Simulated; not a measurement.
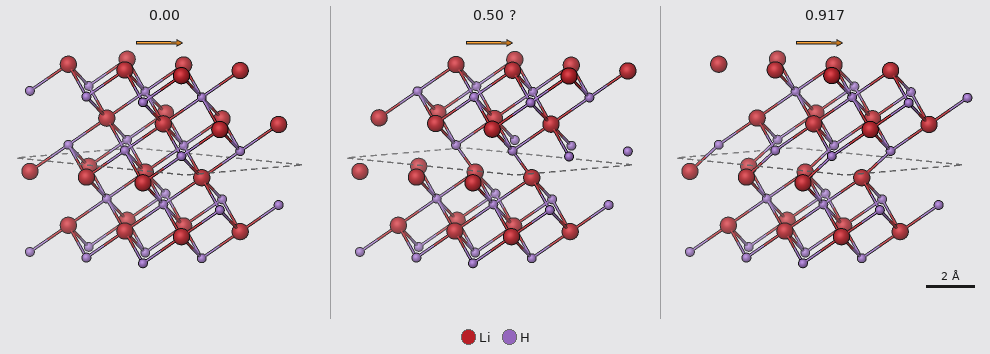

Solid LiH (Fm-3m): the crystal above a cut along the (1 1 1) plane of the conventional cell (between a plane of Li below and one of H above, 1.15 Å apart) is slid rigidly by fractions of an in-plane lattice vector 4.87 Å long (a generalised stacking fault). One cut stands in each cell, which starts 13.8 Å high; nothing is relaxed, and the dashed outline marks the cut, the arrow on top the direction of slip. The picture is a ball-and-stick view of the layers on both sides of the cut, seen from the side, nearly along the cut plane.

Theory: DFT PBEsol, scalar-relativistic, plane waves, PAW. (plane-wave cutoff 420 eV; k-point mesh 9 × 9 × 2; occupations gaussian; smearing width 0.05 eV; no spin polarisation). Energies (free energies at the smearing named) are counted from the relaxed crystal.

```tsv
slip (fraction of the lattice vector)	γ (mJ/m²)
0.0000	0
0.0833	169
0.1667	492
0.2500	718
0.3333	764
0.4167	856
0.5000	?
0.5833	3007
0.6667	3972
0.7500	2961
0.8333	1261
0.9167	263
```

Q: Fill in the missing row.

A: A straight line between the two neighbours gives 1931 mJ/m². A cubic through the four nearest rows (0.3333, 0.4167, 0.5833, 0.6667) gives, with Lagrange weights, (−0.1664)(764) + (0.6664)(856) + (0.6664)(3007) + (−0.1664)(3972) = 1786 mJ/m². The calculation gives 1529 mJ/m², so the cubic is 257 mJ/m² too high and the straight line 402 mJ/m² too high, as the curve bends upwards here.

The whole profile:

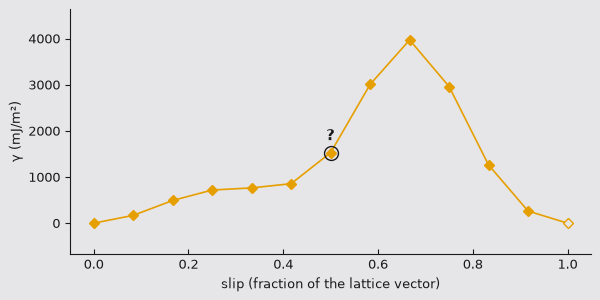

Timing: 12 of the runs behind this (PBEsol single point; inputs of 12 atoms) needed 2.1 to 4.6 s of wall time each (median 3.3 s), on 2 threads of Intel Xeon at 2.6 GHz (Ice Lake). Launch command: `dft run input.yaml --threads 2 --pin off --max-ram 5120MiB --backend cpu --events-out ev --progress --plain --runs-dir out`. The hosts were shared with other jobs. The program was a development build.
